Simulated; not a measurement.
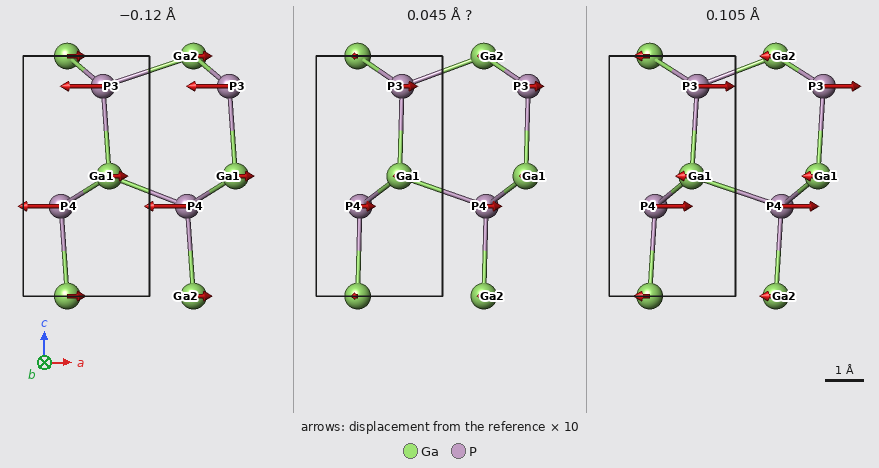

Energy scan for solid GaP (P6_3mc), in which a normal mode at the zone centre (one arbitrary combination within a set of 2 degenerate modes) is frozen in with the cell fixed, the amplitude being the largest displacement of an atom. Style: ball-and-stick. Shown: the cell of the calculation, repeated 2 × 2 × 1 with one cell outlined, along the b axis. Red arrows: displacements from the reference.

Level of theory: DFT PBE, scalar-relativistic, plane waves, PAW. Set-up: plane-wave cutoff 420 eV; k-point mesh 12 × 12 × 4; occupations gaussian; smearing width 0.05 eV; no spin polarisation. Energies (free energies at the smearing named) are counted from the relaxed crystal.

| largest displacement (Å) | E − E(ref) (meV/cell) |
| --- | --- |
| −0.120 | 284.8 |
| −0.060 | 70.9 |
| 0.000 | 0.0 |
| 0.015 | 4.4 |
| 0.030 | 17.7 |
| 0.045 | ? |
| 0.075 | 110.9 |
| 0.090 | 159.8 |
| 0.105 | 217.8 |

> One row is withheld. What is its energy?

A straight line between the two neighbours gives 48.8 meV/cell. A cubic through the four nearest rows (0.015, 0.030, 0.075, 0.090) gives, with Lagrange weights, (−0.3000)(4.4) + (1.0000)(17.7) + (0.5000)(110.9) + (−0.2000)(159.8) = 39.9 meV/cell. The calculation gives 39.9 meV/cell, so the cubic is right to the digits shown and the straight line 8.9 meV/cell too high, as the curve bends upwards here.

The whole profile:

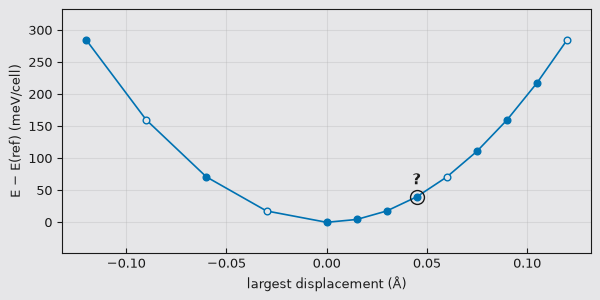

Wall times, where recorded: PBE single point (9 runs, 4 atoms), 17 to 67 s each; PBE phonon run, 2.4 min. They ran on 2 threads of Intel Xeon at 2.5 GHz (Skylake/Cascade Lake). Launch command: `dft run input.yaml --threads 2 --pin off --max-ram 5120MiB --backend cpu --events-out ev --progress --plain --runs-dir out`. The times give a sense of scale, and aren't a controlled comparison. The hosts were shared with other jobs. The program was a development build.
